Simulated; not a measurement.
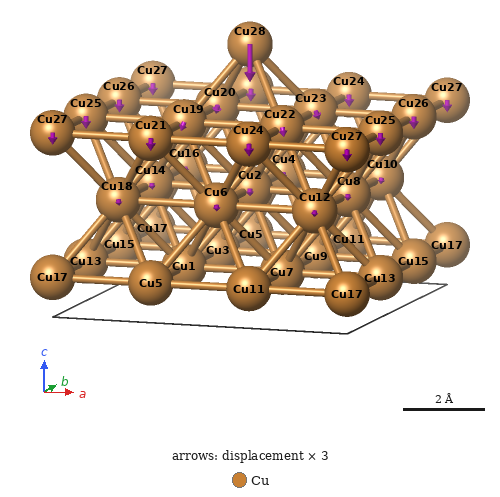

A constrained relaxation of a slab of composition Cu (cut from the Fm-3m phase). The starting structure is drawn; purple arrows show the displacements, 3 times their true length.

The picture is a ball-and-stick view of the cell of the calculation, outlined in the plane, without the vacuum (origin shifted), seen slightly off an axis.

Case: island of 1 atoms. 9 atoms are held fixed.

Level of theory: DFT PBE, scalar-relativistic, plane waves, PAW.

Input
```yaml
crystal:
  lattice:
    - [7.6998589062, 0.0, 0.0]
    - [0.0, 7.6998589062, 0.0]
    - [0.0, 0.0, 17.4446224467]
  atoms:
    - { symbol: Cu, position: [0.0, 0.0, 0.0859863837] }
    - { symbol: Cu, position: [0.1666666667, 0.1666666667, 0.1900226938] }
    - { symbol: Cu, position: [1.0, 0.3333333333, 0.0859863837] }
    - { symbol: Cu, position: [0.1666666667, 0.5, 0.1900226938] }
    - { symbol: Cu, position: [1.0, 0.6666666667, 0.0859863837] }
    - { symbol: Cu, position: [0.1666666667, 0.8333333333, 0.1900226938] }
    - { symbol: Cu, position: [0.3333333333, 1.0, 0.0859863837] }
    - { symbol: Cu, position: [0.5, 0.1666666667, 0.1900226938] }
    - { symbol: Cu, position: [0.3333333333, 0.3333333333, 0.0859863837] }
    - { symbol: Cu, position: [0.5, 0.5, 0.1900226938] }
    - { symbol: Cu, position: [0.3333333333, 0.6666666667, 0.0859863837] }
    - { symbol: Cu, position: [0.5, 0.8333333333, 0.1900226938] }
    - { symbol: Cu, position: [0.6666666667, 1.0, 0.0859863837] }
    - { symbol: Cu, position: [0.8333333333, 0.1666666667, 0.1900226938] }
    - { symbol: Cu, position: [0.6666666667, 0.3333333333, 0.0859863837] }
    - { symbol: Cu, position: [0.8333333333, 0.5, 0.1900226938] }
    - { symbol: Cu, position: [0.6666666667, 0.6666666667, 0.0859863837] }
    - { symbol: Cu, position: [0.8333333333, 0.8333333333, 0.1900226938] }
    - { symbol: Cu, position: [0.0, 0.0, 0.2940590038] }
    - { symbol: Cu, position: [1.0, 0.3333333333, 0.2940590038] }
    - { symbol: Cu, position: [1.0, 0.6666666667, 0.2940590038] }
    - { symbol: Cu, position: [0.3333333333, 1.0, 0.2940590038] }
    - { symbol: Cu, position: [0.3333333333, 0.3333333333, 0.2940590038] }
    - { symbol: Cu, position: [0.3333333333, 0.6666666667, 0.2940590038] }
    - { symbol: Cu, position: [0.6666666667, 1.0, 0.2940590038] }
    - { symbol: Cu, position: [0.6666666667, 0.3333333333, 0.2940590038] }
    - { symbol: Cu, position: [0.6666666667, 0.6666666667, 0.2940590038] }
    - { symbol: Cu, position: [0.1666666667, 0.1666666667, 0.3980953138] }
basis:
  ecutwfc: 420
kpoints:
  mp_grid: { grid: [5, 5, 1] }
hamiltonian:
  xc: pbe
scf:
  occupations: { method: gaussian, width: 0.1 }
output:
  forces: true
  eigenvalues: true
  populations: true
  write_density: true
  write_potential: true
  elf: true
  volumetric_format: npy
relax:
  adjacent_minimum: "off"
  f_tol: 0.02
  max_steps: 45
  constraints: [{ sites: [0, 2, 4, 6, 8, 10, 12, 14, 16] }]
efield:
  axis: 3
  dipole_correction: true
  ramp_width: 0.04
```

Command:
```bash
dft run input.yaml --threads 4 --pin off --max-ram 12288MiB --backend cpu --events-out ev --progress --plain --runs-dir out
```

> What did the optimiser do to the structure, and how much energy did it gain?

Over 3 geometry steps the energy falls by 0.215 eV per cell of the calculation. The largest force component left free by the constraints goes from 1 to 0.019 eV/Å. The largest move is that of Cu28, 0.32 Å along the normal (−c). The cell doesn't change. Near-neighbour distances that change, for instance: Cu19–Cu28 2.567 → 2.423 Å, Cu1–Cu2 2.567 → 2.522 Å, Cu19–Cu20 2.567 → 2.609 Å, Cu10–Cu11 2.567 → 2.530 Å. Among the angles between lasting bonds that change: Cu19–Cu28–Cu23 90.0° → 99.2°, Cu19–Cu28–Cu20 60.0° → 65.1°. The run took 4.1 min on 4 threads of Intel(R) Xeon(R) 6975P-C (Granite Rapids) (shared host), peak memory 6.1 GiB.
